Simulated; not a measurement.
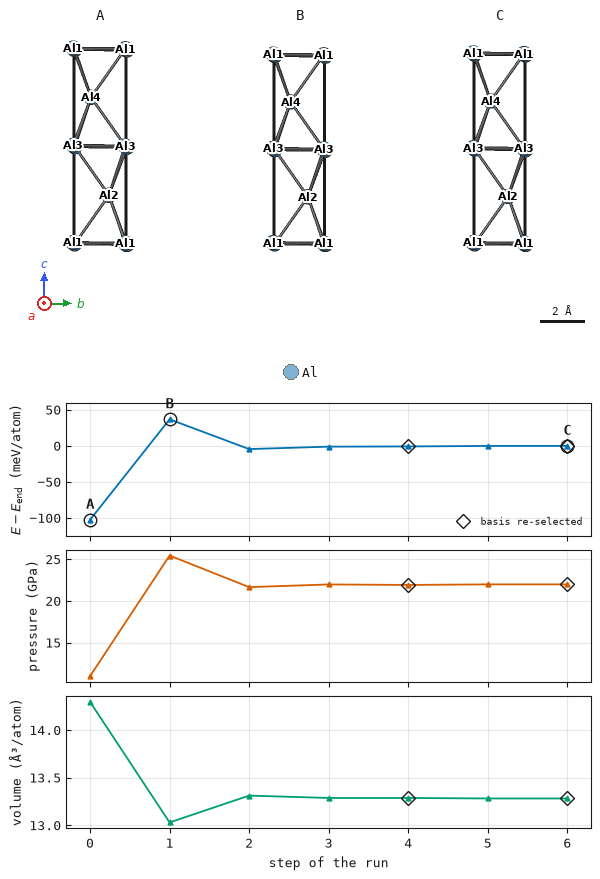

Frames of a relaxation of crystalline Al (set up in P6_3/mmc), marked on the history of the run. The picture is a ball-and-stick view of the cell of the calculation, seen from a free direction.

Case: relaxed at 22 GPa.

Level of theory: DFT LDA, scalar-relativistic, plane waves, PAW. Set-up: plane-wave cutoff 420 eV; k-point mesh 18 × 18 × 6; occupations fermi dirac; smearing width 0.15 eV; target pressure 22 GPa; no spin polarisation; cell and atoms relaxed; force threshold 0.001 eV/Å; at most 60 steps.

Describe the path.

The atoms keep their places relative to the cell (all moves are under 0.005 Å). The drawn cell changes as follows: a = b 2.720 → 2.655 Å (−2.4 %), c 8.926 → 8.703 Å (−2.5 %); the volume changes by −7.1 %. Some distances before and after: Al1–Al2 2.729 → 2.662 Å, Al1–Al1 2.720 → 2.655 Å. The space group stays P6_3/mmc (No. 194). The energy rises by 102 meV per atom in 4 accepted moves (6 points after the start). With the target pressure of 22 GPa, the enthalpy E + pV changes by −36.9 meV per atom. All forces vanish by symmetry, so only the cell relaxes. The pressure goes from 11.00 to 22.00 GPa. At 2 points the geometry stayed and the basis and grid were re-selected for the new cell (energy shift of 0.3 meV per atom at most each time). Cost: 42 s on 1 thread of Intel(R) Xeon(R) Platinum 8259CL CPU @ 2.50GHz (Skylake/Cascade Lake) (shared host), peak memory 0.45 GiB. Energy changes below include the shifts from bases selected anew. From step 0 to 1: volume −8.9 %, energy +139 meV per atom. From step 1 to 6: volume +1.9 %, energy −36.9 meV per atom.
